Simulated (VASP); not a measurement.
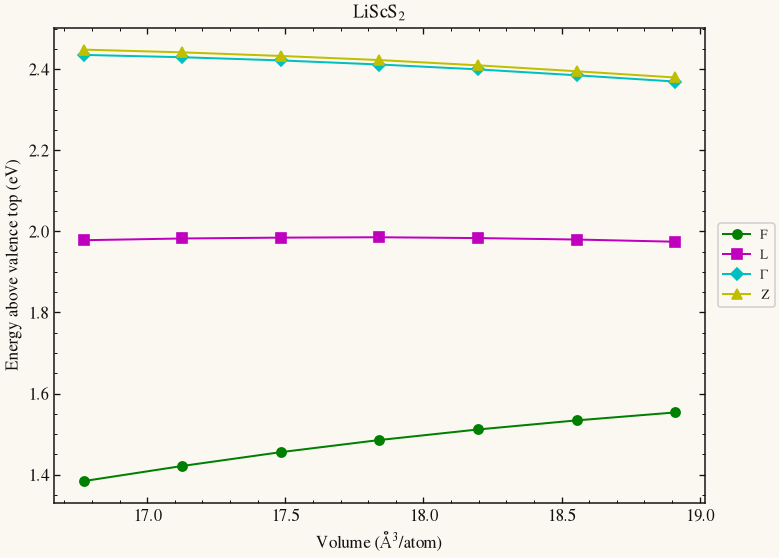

Lowest conduction level at each named k point, counted from the valence-band top at Γ. In reduced coordinates of the cell that was run, F is (0.5, 0.5, 0), L is (0.5, 0, 0) and Z is (0.5, 0.5, 0.5).

System: LiScS2, space group R-3m, 4 atoms in the primitive cell. The cell is scaled at fixed shape and fractional positions. At 17.84 Å³/atom, a = 3.691 Å, c = 18.147 Å (hexagonal axes). VASP 6.6.1; PBE, VASP PAW PBE potentials, release 64 (Sc_sv, S, Li_sv), no spin polarisation, no spin-orbit coupling, 8×8×8 k mesh, 520 eV cutoff, Fermi-Dirac smearing of 0.05 eV.

**How does each level move from 16.77 Å³/atom to 18.91 Å³/atom?**

F rises by 0.17 eV, L stays within 0.01 eV, Γ falls by 0.07 eV and Z falls by 0.07 eV.

**What are the deformation potentials dE/d ln V?**

Straight lines against ln V have slopes of +1.4 eV at F, 0.0 eV at L, −0.5 eV at Γ and −0.6 eV at Z.

**Which of these conduction levels is lowest, and does that change?**

The lowest is the one at F, over the whole range, so among these points the gap stays indirect.

The values:
| volume | F (eV) | L (eV) | Γ (eV) | Z (eV) |
| --- | --- | --- | --- | --- |
| 16.77 Å³/atom | 1.38 | 1.98 | 2.44 | 2.45 |
| 17.13 Å³/atom | 1.42 | 1.98 | 2.43 | 2.44 |
| 17.48 Å³/atom | 1.46 | 1.98 | 2.42 | 2.43 |
| 17.84 Å³/atom | 1.49 | 1.99 | 2.41 | 2.42 |
| 18.20 Å³/atom | 1.51 | 1.98 | 2.40 | 2.41 |
| 18.55 Å³/atom | 1.53 | 1.98 | 2.38 | 2.39 |
| 18.91 Å³/atom | 1.55 | 1.97 | 2.37 | 2.38 |

LDA, GGA and most meta-GGA functionals understate gaps. The cell comes from a database of computed structures, and whether it is the stable form of this composition wasn't checked.

Wall times with 4 atoms in the input: PBE equation of state (6 runs), 3 to 4.5 min each; PBE single point, 3.3 min. They ran on one MPI rank of Intel Xeon Platinum 8488C (Sapphire Rapids). Launch command: `mpirun -np 1 vasp_std > vasp.out`. The times give a sense of scale, and aren't a controlled comparison. The hosts were shared, so the times are rough.
